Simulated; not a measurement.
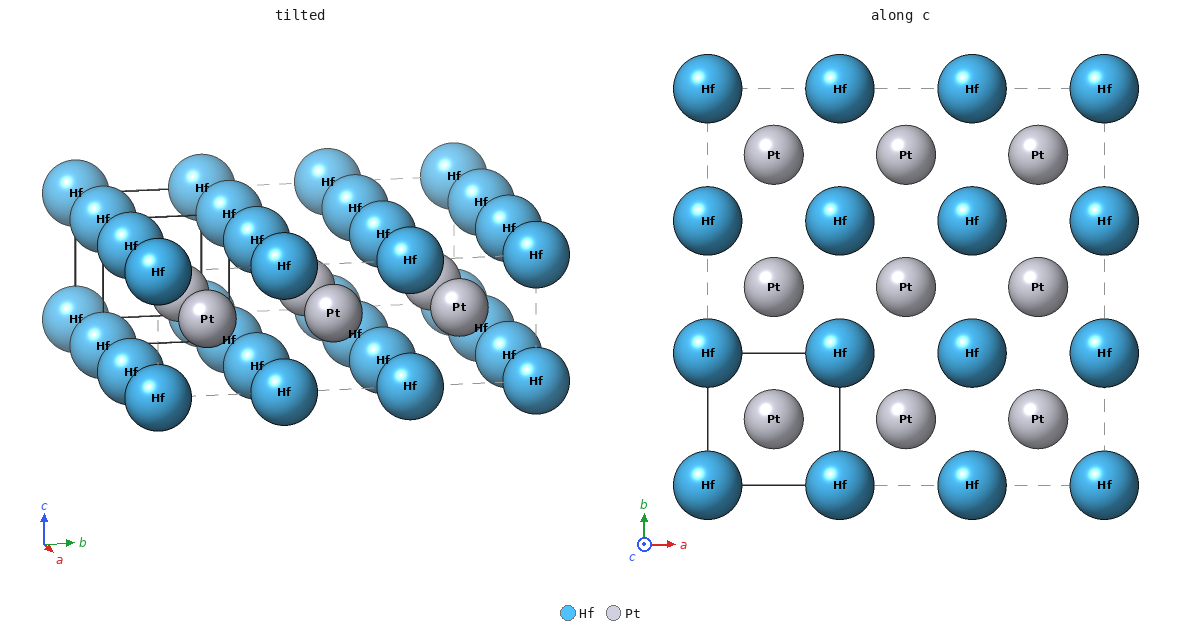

A spheres-only rendering, viewed slightly off an axis and along the c axis. 3×3×1 cells are drawn; the solid outline is the conventional unit cell. Cell: a = 3.335 Å, b = 3.335 Å, c = 3.335 Å, α = 90.00°, β = 90.00°, γ = 90.00°.

What can be read from this drawing?

The solid is HfPt. Its lattice is primitive cubic, its space group Pm-3m (No. 221). It belongs to the family called caesium chloride (CsCl, B2) type. One cell contains 1 Hf, 1 Pt, 2 atoms in all. Each Hf atom is coordinated by eight Pt in a cubic arrangement at about 2.9 Å. Pt is surrounded by eight Hf in a cubic arrangement at about 2.9 Å. Some metal-metal contacts may not be counted.

Provenance: a structure as deposited in the Crystallography Open Database. Earlier steps of the study may have refined or changed the cell and positions. It was run through an electronic-structure code as a DFT input.

At this level of theory the cell isn't at rest (stretched, at -7 GPa), so its distances can differ from those at equilibrium, the more so the softer the solid.

Run time: the PBEsol single point behind this (2 atoms in its input) took 17 s on one thread (processor not recorded). The program was a development build.
